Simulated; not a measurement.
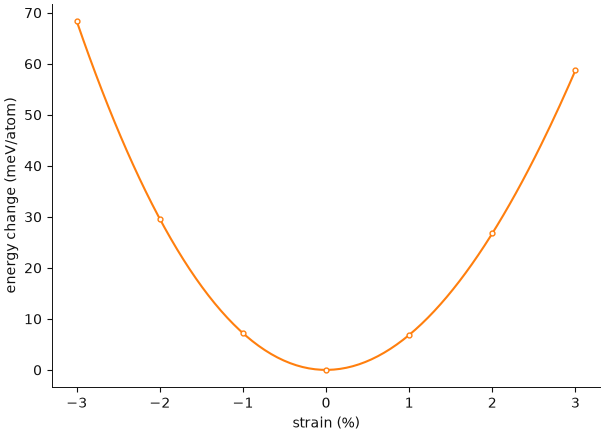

The figure shows the energy change against strain for C, space group Fmmm (No. 69).

Starting cell:
```
CELL_PARAMETERS angstrom
2.45625 0.00000 0.00000
0.00000 4.25292 0.00000
0.00000 0.00000 7.11555
ATOMIC_POSITIONS crystal
C 0.50000 0.41668 0.74992
C 0.50000 0.91668 0.25008
C 0.50000 0.58332 0.25008
C 0.50000 0.08332 0.74992
C 0.00000 0.91668 0.74992
C 0.00000 0.41668 0.25008
C 0.00000 0.08332 0.25008
C 0.00000 0.58332 0.74992
```

Method: energy, stress and cell of a relaxed crystal along a series of strains, atoms and what the cell freedom names relaxed within the symmetry; stress is positive in compression; plane waves with PAW datasets, Γ-centred k mesh; energies extrapolated to zero smearing. Level: r2SCAN, no spin polarisation.

wave cutoff 500 eV; k mesh 14×8×6; occupations Gaussian; smearing width 0.1 eV; strain kind biaxial in the ab plane; cell freedom length and tilt of c free.

From this curve and the settings, what does the calculation give for the volume change, c/a and stress xx at the same points?

The volume change rises from −6.27 % at strain −3 % to 7.02 % at 3 %. The c/a falls from 2.9751 at strain −3 % to 2.8372 at 3 %. The stress xx falls from 42.40 GPa at strain −3 % to −31.12 GPa at 3 %, and changes sign near 0 %.

| strain (%) | volume change (%) | c/a | stress xx (GPa) |
| --- | --- | --- | --- |
| −3 | −6.27 | 2.9751 | 42.40 |
| −2 | −4.08 | 2.9523 | 26.90 |
| −1 | −1.87 | 2.9298 | 12.85 |
| 0 | 0.00 | 2.8969 | 0.16 |
| 1 | 2.57 | 2.8840 | −11.37 |
| 2 | 4.77 | 2.8601 | −21.76 |
| 3 | 7.02 | 2.8372 | −31.12 |

Limits of the calculation: a crossing between the sampled k points may be missed; the gap is small or closes, and spin-orbit coupling could change it; given cell holds a small stress on this mesh; structure snapped to symmetry.

Wall-clock times with 8 atoms in the input: r2SCAN single point, 25 s on one thread of Intel Xeon Platinum 8375C (Ice Lake); r2SCAN cell relaxation (6 runs), 2.2 to 4.3 min each on one thread of Intel Xeon Platinum 8488C (Sapphire Rapids). Launch command: `dft run input.yaml --threads 1 --pin off --max-ram 2560MiB --backend cpu --events-out ev --progress --plain --runs-dir out`. Each time covers all that its run computed. The hosts were shared, so the times are rough. The program was a development build.
